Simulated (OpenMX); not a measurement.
# ZrCu: 7 runs along one coordinate

System: ZrCu (2 atoms in the cell).
Method: Kohn-Sham DFT of a periodic cell, PBE, OpenMX 2013 PBE set, no spin polarisation (OpenMX 3.8.5).

The 7 runs differ only in the geometry, by an even scaling of the cell at fixed fractional positions. The structure derives from a Materials Project entry.

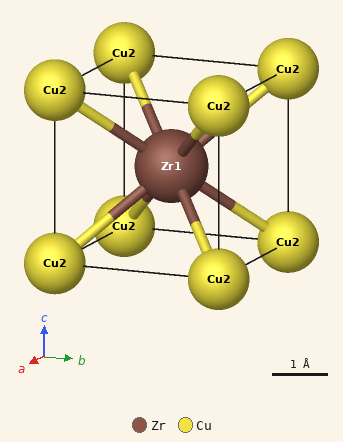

Figure 1. The structure of run 4 (ball-and-stick view of the cell of the calculation, seen slightly off an axis; atoms are numbered from 1 in the order of the input).

**Input of run 4**
```
System.CurrrentDirectory             ./
System.Name                          ZrCu
DATA.PATH                            ./DFT_DATA13
level.of.stdout                      1
level.of.fileout                     0
Species.Number                       2
<Definition.of.Atomic.Species
  Zr  Zr7.0-s3p2d2           Zr_PBE13
  Cu  Cu6.0H-s3p2d2          Cu_PBE13H
Definition.of.Atomic.Species>

Atoms.Number                         2
Atoms.SpeciesAndCoordinates.Unit     FRAC
<Atoms.SpeciesAndCoordinates
    1  Zr    0.5000000000    0.5000000000    0.5000000000   6.000  6.000
    2  Cu    0.0000000000    0.0000000000    0.0000000000   9.500  9.500
Atoms.SpeciesAndCoordinates>

Atoms.UnitVectors.Unit               Ang
<Atoms.UnitVectors
     3.2526642500    0.0000000000    0.0000000000
     0.0000000000    3.2526642500    0.0000000000
     0.0000000000    0.0000000000    3.2526642500
Atoms.UnitVectors>

scf.XcType                           GGA-PBE
scf.SpinPolarization                 off
scf.ElectronicTemperature            580.226
scf.energycutoff                     500.0
scf.maxIter                          100
scf.EigenvalueSolver                 band
scf.Kgrid                            9 9 9
scf.Mixing.Type                      rmm-diisk
scf.Init.Mixing.Weight               0.05
scf.Min.Mixing.Weight                0.001
scf.Max.Mixing.Weight                0.3
scf.Mixing.History                   25
scf.Mixing.StartPulay                8
scf.criterion                        1.0e-8
scf.stress.tensor                    on
MD.Type                              nomd
```

Command:
```bash
openmx ZrCu.dat -nt 1 > ZrCu.std
```

Lattice vectors (Å) and fractional positions of run 4:
```
   3.252664    0.000000    0.000000
   0.000000    3.252664    0.000000
   0.000000    0.000000    3.252664
Zr  0.500000  0.500000  0.500000
Cu  0.000000  0.000000  0.000000
```

Run 5 has the same physical settings and fractional positions; its lattice vectors (Å) are:
```
   3.274206    0.000000    0.000000
   0.000000    3.274206    0.000000
   0.000000    0.000000    3.274206
```

**Results, with one run withheld**

| run | volume per atom (Å³) | free energy per atom, from the lowest run given (meV) |
| --- | --- | --- |
| 1 | 16.174 | 54.50 |
| 2 | 16.518 | 31.19 |
| 3 | 16.862 | 14.22 |
| 4 | 17.206 | 3.89 |
| 5 | 17.550 | ? |
| 6 | 17.895 | 0.00 |
| 7 | 18.239 | 5.04 |

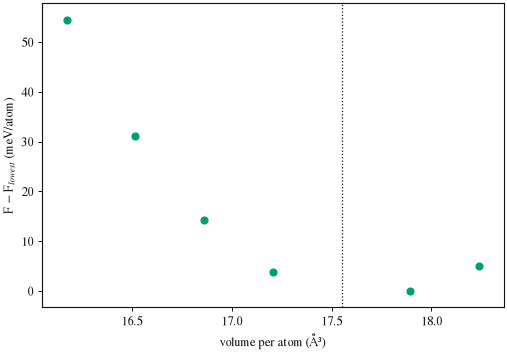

Figure 2. Free energy per atom of the runs given; the dotted line marks run 5.

Fit the runs given and predict run 5.

A cubic polynomial in V^(−2/3) (the Birch–Murnaghan form), fitted to the 6 runs given, misses them by at most 0.20 meV per atom. With x = V^(−2/3) − 0.15052 Å⁻², it reads F = 5.9036 + 4359.3 x + 6.8182e+05 x² − 1.33e+05 x³ (meV per atom). At run 5 it gives −0.68 meV per atom, and the run itself gives −0.34. The fit has its minimum at 17.684 Å³ per atom, where V d²F/dV² gives 119 GPa: the bulk modulus at this level, since symmetry fixes the shape and the positions.

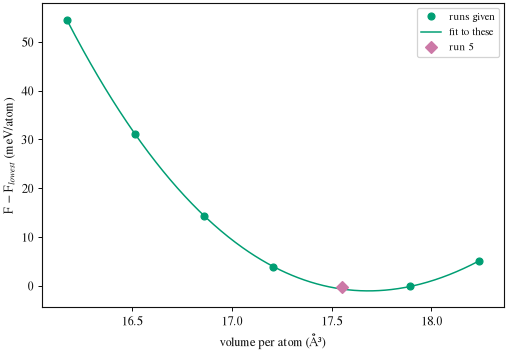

Figure 3. The fit and the withheld run.

**Some lines of the output (run 5)**
```
[...]
  Cell_Volume =    236.872360656811 (Bohr^3)
        Total energy (Hartree) at MD = 1
   kloop=0
   kloop=1
   kloop=364
```

Notes: With a small basis of atomic orbitals these values can differ much from converged plane-wave results.

Run times: 7 timed runs behind this (PBE single point; inputs of 2 atoms) needed 79 to 97 s of wall time each (median 89 s), on one thread of Arm Neoverse V1. The hosts were shared with other jobs.
